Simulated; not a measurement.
BaTiO$_{3}$: several calculations on one system

### Relaxation

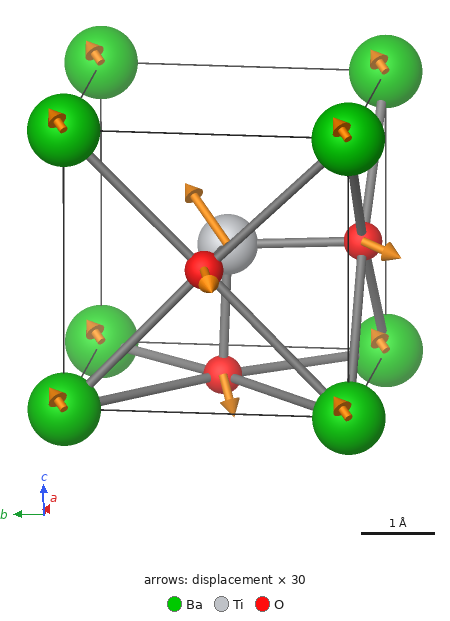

A relaxation of crystalline BaTiO3 (set up in R3m). The starting structure is drawn; orange arrows show the displacements, magnified 30 times.

The picture is a ball-and-stick view of the cell of the calculation, seen from a free direction.

Case: volume × 0.94, shape and atoms relaxed.

All numbers below come from DFT r2SCAN, scalar-relativistic, plane waves, PAW. Set-up: plane-wave cutoff 500 eV; k-point mesh 6 × 6 × 6; occupations gaussian; smearing width 0.02 eV; no spin polarisation; cell relaxed at fixed volume; force threshold 0.01 eV/Å; at most 30 steps.

> Atoms of which element are displaced furthest, and by how much?

Titanium: up to 0.039 Å, against 0.021 Å for oxygen.

> What did the optimiser do to the structure, and how much energy did it gain?

The atom that moves furthest relative to the cell is the Ti atom (0.039 Å along [1 1 1]). By element the largest moves are Ti 0.039 Å, O 0.021 Å, Ba 0.014 Å. The drawn cell changes at constant volume: a = b = c unchanged at 3.942 Å. Near-neighbour distances that change, for instance: O–Ti 2.083 → 2.040 Å, O–Ti 1.865 → 1.905 Å, Ba–Ti 3.496 → 3.466 Å, Ba–O 2.847 → 2.824 Å. Among the angles between lasting bonds that change: Ti–O–Ti 173.1° → 175.5°, O–Ti–O 173.1° → 175.5°. The space group stays R3m (No. 160). The energy falls by 9.7 meV per cell of the calculation in 6 accepted moves (7 points after the start). The largest force component goes from 0.29 to 0.00077 eV/Å. The pressure goes from 10.36 to 8.79 GPa. At 1 point the geometry stayed and the basis and grid were re-selected for the new cell (energy shift of less than 0.05 meV per cell of the calculation at most each time). The run took 39 s on 1 thread of Intel(R) Xeon(R) 6975P-C (Granite Rapids), with other jobs on the host, peak memory 0.52 GiB.

### Relaxation

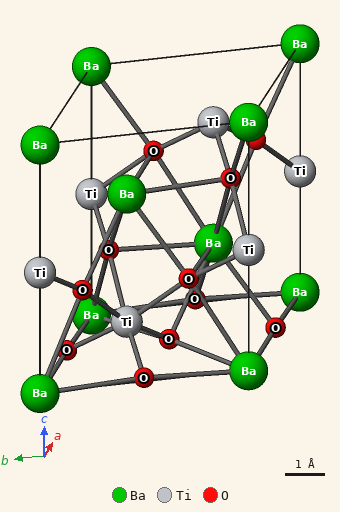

Starting structure of crystalline BaTiO3 (set up in R3m). The picture is a ball-and-stick view of the conventional cell (3 times the calculation's cell), seen from a free direction. Lengths and directions refer to the drawn axes.

Case: volume × 0.97, shape and atoms relaxed.

Method: DFT r2SCAN, scalar-relativistic, plane waves, PAW.

The input:
```yaml
crystal:
  lattice:
    - [2.8113783784, 1.6231500635, 2.3078161205]
    - [-2.8113783784, 1.6231500635, 2.3078161205]
    - [0.0, -3.2463001271, 2.3078161205]
  atoms:
    - { symbol: Ba, position: [-0.0031985012, -0.0031985012, -0.0031985012] }
    - { symbol: Ti, position: [0.4833434637, 0.4833434637, 0.4833434637] }
    - { symbol: O, position: [0.5098165604, 0.5098165604, 0.0194219166] }
    - { symbol: O, position: [0.0194219166, 0.5098165604, 0.5098165604] }
    - { symbol: O, position: [0.5098165604, 0.0194219166, 0.5098165604] }
basis:
  ecutwfc: 500
kpoints:
  mp_grid: { grid: [6, 6, 6] }
hamiltonian:
  xc: r2scan
scf:
  occupations: { method: gaussian, width: 0.02 }
output:
  forces: true
  stress: true
  eigenvalues: true
  write_density: true
  write_potential: true
  elf: true
  volumetric_format: npy
relax:
  adjacent_minimum: "off"
  f_tol: 0.01
  max_steps: 30
  cell: { stress_tol: 0.1, fix: [volume] }
```

Launched with:
```bash
dft run input.yaml --threads 1 --pin off --max-ram 2560MiB --backend cpu --events-out ev --progress --plain --runs-dir out
```

What does the optimiser find from here?

Answer. The atom that moves furthest relative to the cell is Ti2 (0.030 Å along +c). Largest moves by element: Ti 0.030 Å, O 0.018 Å, Ba 0.013 Å. The drawn cell changes at constant volume: a = b 5.623 → 5.627 Å (+0.1 %), c 6.923 → 6.913 Å (−0.2 %). Some distances before and after: Ti2–O3 2.141 → 2.105 Å, Ti2–O3 (another image) 1.853 → 1.885 Å, Ba1–Ti2 3.555 → 3.533 Å, Ba1–O3 2.897 → 2.877 Å. The space group stays R3m (No. 160). After 6 accepted moves (7 points after the start) the energy has fallen by 10.8 meV per cell of the calculation. Largest force component: 0.36 eV/Å at the start, 0.00017 eV/Å at the end. Pressure: 5.64 GPa at the start and 3.87 GPa at the end. At 1 point the geometry stayed and the basis and grid were re-selected for the new cell (energy shift of less than 0.05 meV per cell of the calculation at most each time). Cost: 45 s on 1 thread of Intel(R) Xeon(R) 6975P-C (Granite Rapids), with other jobs on the host, peak memory 0.54 GiB.

History of the run:

| step | E − E(0), meV/atom | largest force component, eV/Å | pressure, GPa | note |
| --- | --- | --- | --- | --- |
| 0 | 0.00 | 0.3562 | 5.64 |  |
| 1 | -0.50 | 0.3979 | 5.24 |  |
| 2 | -1.16 | 0.2922 | 4.90 |  |
| 3 | -1.96 | 0.0835 | 4.22 |  |
| 4 | -2.13 | 0.0248 | 3.97 |  |
| 5 | -2.16 | 0.0129 | 3.81 |  |
| 6 | -2.16 | 0.0002 | 3.87 |  |
| 7 | -2.16 | 0.0002 | 3.87 | same geometry, new basis |

### A change

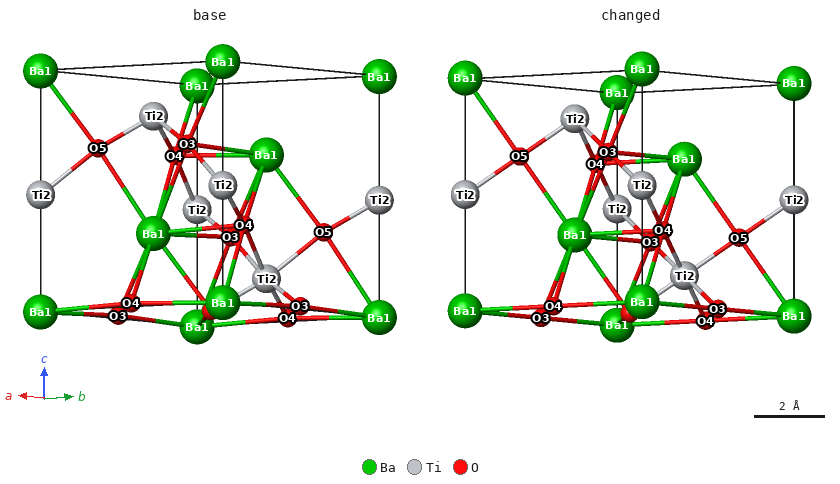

Left: crystalline BaTiO3 (set up in R3m). Right: the same structure after one change, at the same scale. A ball-and-stick model of the conventional cell (3 times the calculation's cell), seen from a free direction. Lengths and directions refer to the drawn axes.

Theory: DFT r2SCAN, scalar-relativistic, plane waves, PAW. Set-up: plane-wave cutoff 500 eV; k-point mesh 6 × 6 × 6; occupations gaussian; smearing width 0.02 eV; no spin polarisation.

Q: What distinguishes the right structure from the left one?

A: The volume is changed by −9.0 %. The cell's shape and the atoms are relaxed at that volume.

Q: How do the computed properties respond?

A: It costs 48.6 meV per atom. The pressure goes from 0.0 to 15.3 GPa. The drawn cell changes as follows: a = b 5.680 → 5.514 Å (−2.9 %), c 6.994 → 6.753 Å (−3.4 %); the volume changes by −9.0 %. The atom that moves furthest relative to the cell is Ti2 (0.14 Å along +c). Largest moves by element: Ti 0.14 Å, O 0.07 Å, Ba 0.05 Å. Among the bonded contacts that change: O–Ti 2.163 → 1.952 Å, Ba–O 2.926 → 2.758 Å, Ba–O 2.843 → 2.757 Å, O–Ti 1.872 → 1.947 Å. The space group (tolerance 0.01 Å) goes from R3m (No. 160) to Pm-3m (No. 221).
